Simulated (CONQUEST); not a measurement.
Run report: I, density-of-states run

The run: density-of-states run of I (4 atoms in the cell). Method and program: Kohn-Sham DFT of a periodic cell, BLYP, PseudoDojo NC PBE, no spin polarisation (CONQUEST 1.3).

The structure derives from a Materials Project entry. It belongs to a series of runs on one base structure; here: atoms of the box moved at random by about 0.05 A.

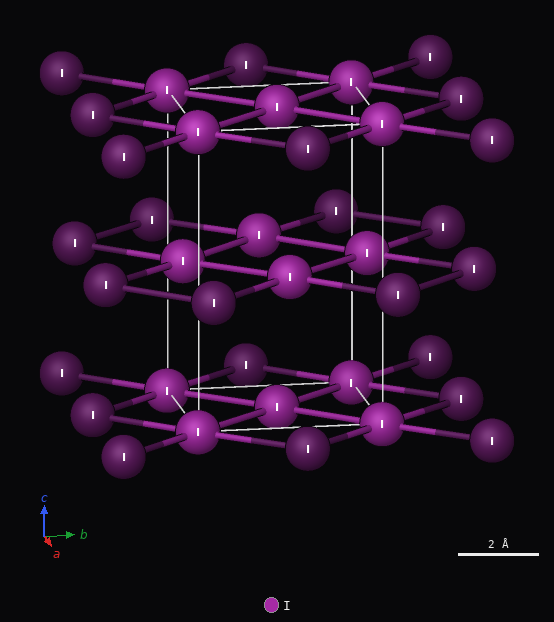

The structure (ball-and-stick view of the cell of the calculation, seen slightly off an axis; neighbours outside the cell are drawn fainter).

Summary:

| quantity | value |
| --- | --- |
| outcome | converged |
| space group (tolerance 0.01 Å) | P1 (1) |
| electrons treated | 28 |
| free energy | −1397.8516 eV |
| Fermi energy of the self-consistent step | −4.589 eV |
| gap on the k-point mesh | none (metallic) |
| hardware | 1 thread of Intel Xeon (Sapphire Rapids), 16 GiB of memory available, shared host |
| wall time | 9.7 s |
| peak memory | 0.38 GiB |

Remarks:

Further notes kept with the run: read_and_write: Functional in input file differs to pseudopotential but proceeding: -106131 101. Points of doubt noted for this run: output prints bohr positions as angstrom; potential of other functional.

The input:
```
IO.Title I
IO.Coordinates coords.dat
IO.FractionalAtomicCoords F
IO.Iprint 2
IO.Iprint_init 1
General.NumberOfSpecies 1
General.PseudopotentialType hamann
General.DistanceUnits A
General.FunctionalType -106131
General.DifferentFunctional T
AtomMove.TypeOfRun static
AtomMove.FullStress T
Grid.GridCutoff 120
DM.SolutionMethod diagon
Diag.MPMesh T
Diag.GammaCentred T
Diag.MPMeshX 5
Diag.MPMeshY 4
Diag.MPMeshZ 3
Diag.kT 0.00367493
minE.SCTolerance 1e-6
SC.MaxIters 100
IO.AtomChargeOutput T
IO.writeDOS T
IO.write_proj_DOS T
%block ChemicalSpeciesLabel
1 126.900 I
%endblock
```

Launch command:
```bash
Conquest, then PostProcessCQ with the Process lines added to Conquest_input
```

Log:
```
Simulation cell dimensions:     4.3845 A  x     4.7312 A  x     7.8197 A

      Atomic coordinates (A )
         Atom         X         Y         Z  Species
            1    0.0561    8.8960   14.7592        1
            2    0.0514    4.4155    7.4282        1
            3    4.1878    8.9153    7.3757        1
            4    4.1756    4.5459   14.7675        1

         Monkhorst-Pack mesh:   5 x   4 x   3 gamma-centred
        This calculation includes non-local pseudopotentials,
         with a maximum core radius of      6.50326912

    Job title: I
    Job to be run: static calculation

    Ground state search:
      Support functions represented with PAO basis
      1:1 PAO to SF mapping
      Non-spin-polarised electrons
      Solving for the K matrix using diagonalisation
      Using Fermi-Dirac smearing

    Integration grid size:     48 x   48 x   80

    Integration grid spacing:  0.091 A  x 0.099 A  x 0.098 A

    Number of species:  1
    --------------------------------------------------------
    |   #  mass (au)  Charge (e)  SF Rad (A )  NSF  Label  |
    --------------------------------------------------------
    |   1    126.900       7.000        3.548   13  I      |
    --------------------------------------------------------
          SCF tolerance:                 0.00000100
          SCF iterations:               100

    LibXC version:  6. 2. 2
    Using the GGA functional Becke 88
    Using the GGA functional Lee, Yang & Parr

           radial cut-off to be used is taken to be max PAO cut-off radius for this species:    6.503269

           greatest ang. mom. for making density from PAOs:  2
    Minimum blocs/proc is     2880. Maximum blocs/proc is     2880
    set_atom_dens: In set_atomic_density, electrons :      28.000000000000
 matrix_size & matrix_size_padH =           52          52

    Screened ion int: energy:     -38.364022858140 Ha

    new_SC_potl: Starting.  Tolerance:  0.10000E-05

    PulayMixSC: Starting Pulay mixing, A_up =  0.500 A_dn =  0.500
    PulayMixSC: Spin non-polarised calculation.
          Harris-Foulkes Energy            :       -51.378467298301757 Ha
          GroundState Energy (E-(1/2)TS)   :       -51.380835444818196 Ha
          Free Energy (E-TS)               :       -51.383203591334635 Ha
          DFT Total Energy                 :       -51.362893287283001 Ha
          Total number of electrons        :        28.000000000000114
    PulayMixSC: Pulay iteration     1 residual:              0.20280E-02
          Harris-Foulkes Energy            :       -51.367419416503566 Ha
          GroundState Energy (E-(1/2)TS)   :       -51.369861625783948 Ha
          Free Energy (E-TS)               :       -51.372303835064329 Ha
          DFT Total Energy                 :       -51.364818785683610 Ha
          Total number of electrons        :        28.000033851771523
    PulayMixSC: Pulay iteration     2 residual:              0.84314E-03
          Harris-Foulkes Energy            :       -51.365427153068666 Ha
          GroundState Energy (E-(1/2)TS)   :       -51.367902422517105 Ha
          Free Energy (E-TS)               :       -51.370377691965544 Ha
          DFT Total Energy                 :       -51.361700708065527 Ha
          Total number of electrons        :        28.000062783897427
    PulayMixSC: Pulay iteration     3 residual:              0.36148E-03
          Harris-Foulkes Energy            :       -51.365492131105242 Ha
          GroundState Energy (E-(1/2)TS)   :       -51.367943491701261 Ha
          Free Energy (E-TS)               :       -51.370394852297274 Ha
          DFT Total Energy                 :       -51.361516342228271 Ha
          Total number of electrons        :        28.000063424994703
    PulayMixSC: Pulay iteration     4 residual:              0.37045E-03
          Harris-Foulkes Energy            :       -51.365071575438613 Ha
          GroundState Energy (E-(1/2)TS)   :       -51.367586173720213 Ha
          Free Energy (E-TS)               :       -51.370100772001813 Ha
          DFT Total Energy                 :       -51.365070398294584 Ha
          Total number of electrons        :        28.000066172990323
    PulayMixSC: Pulay iteration     5 residual:              0.11942E-04
          Harris-Foulkes Energy            :       -51.365069866707813 Ha
          GroundState Energy (E-(1/2)TS)   :       -51.367585168327956 Ha
          Free Energy (E-TS)               :       -51.370100469948106 Ha
          DFT Total Energy                 :       -51.365069831098012 Ha
          Total number of electrons        :        28.000066371612597
    PulayMixSC: Pulay iteration     6 residual:              0.39948E-05
          Harris-Foulkes Energy            :       -51.365069721152203 Ha
          GroundState Energy (E-(1/2)TS)   :       -51.367585299316879 Ha
          Free Energy (E-TS)               :       -51.370100877481555 Ha
          DFT Total Energy                 :       -51.365069683284510 Ha
          Total number of electrons        :        28.000066261797173
    PulayMixSC: Pulay iteration     7 residual:              0.18734E-05
          Harris-Foulkes Energy            :       -51.365069267439182 Ha
          GroundState Energy (E-(1/2)TS)   :       -51.367584932282476 Ha
          Free Energy (E-TS)               :       -51.370100597125770 Ha
          DFT Total Energy                 :       -51.365069263727861 Ha
          Total number of electrons        :        28.000067385694265
    PulayMixSC: Pulay iteration     8 residual:              0.67012E-06
    PulayMixSC: Reached SCF tolerance of  0.67012E-06 after      8 iterations
      | Number of electrons      =        28.000067
      |* band energy as 2Tr[K.H] =       -10.087232986578623 Ha
      |  screened ion-ion energy =       -38.364022858139514 Ha
      |  Ha correction           =         0.277181077490925 Ha
      |  XC correction           =        -3.190991874968797 Ha
      | GS Energy as E-(1/2)TS   =       -51.367584932282476 Ha
      | Free Energy as E-TS      =       -51.370100597125770 Ha
      |* Harris-Foulkes energy   =       -51.365069267439182 Ha
      |* DFT total energy        =       -51.365069263727861 Ha
      |  estimated accuracy      =        -0.000000003711321 Ha
    get_E_and_F: Change in energy during last step of electronic optimisation:  0.45371E-06

    BIBLIOGRAPHY: Please consider citing the following references in the conquest.bib file

    CONQUEST:         Bowler2002pt, Miyazaki2004, Nakata2020
    Basis:            Bowler2019
    DM:               Bowler:2006xr
    Pseudopotentials: Hamann2013, Bowler2019
    XC references from LibXC:
      C. Lee, W. Yang, and R. G. Parr.,  Phys. Rev. B 37, 785 (1988)

    Warnings written to file Conquest_warnings; please check
```

File coords.dat:
```
    4.3844909330     0.0000000000     0.0000000000
    0.0000000000     4.7312008860     0.0000000000
    0.0000000000     0.0000000000     7.8196802650
4
  0.0296698501  -0.0236370796  -0.0094227147 1 T T T
  0.0271882283   2.3365887192   3.9308516134 1 T T T
  2.2161058662  -0.0134318793   3.9030682894 1 T T T
  2.2096255886   2.4055932841  -0.0050515135 1 T T T
```

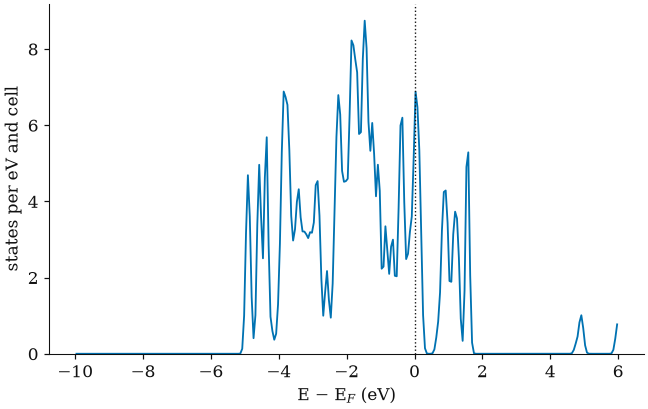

Density of states from the levels on the mesh of the run, whose fine structure reflects that mesh, with energies from the Fermi level of the run. At the top of the window the curve may fall because the computed bands end.
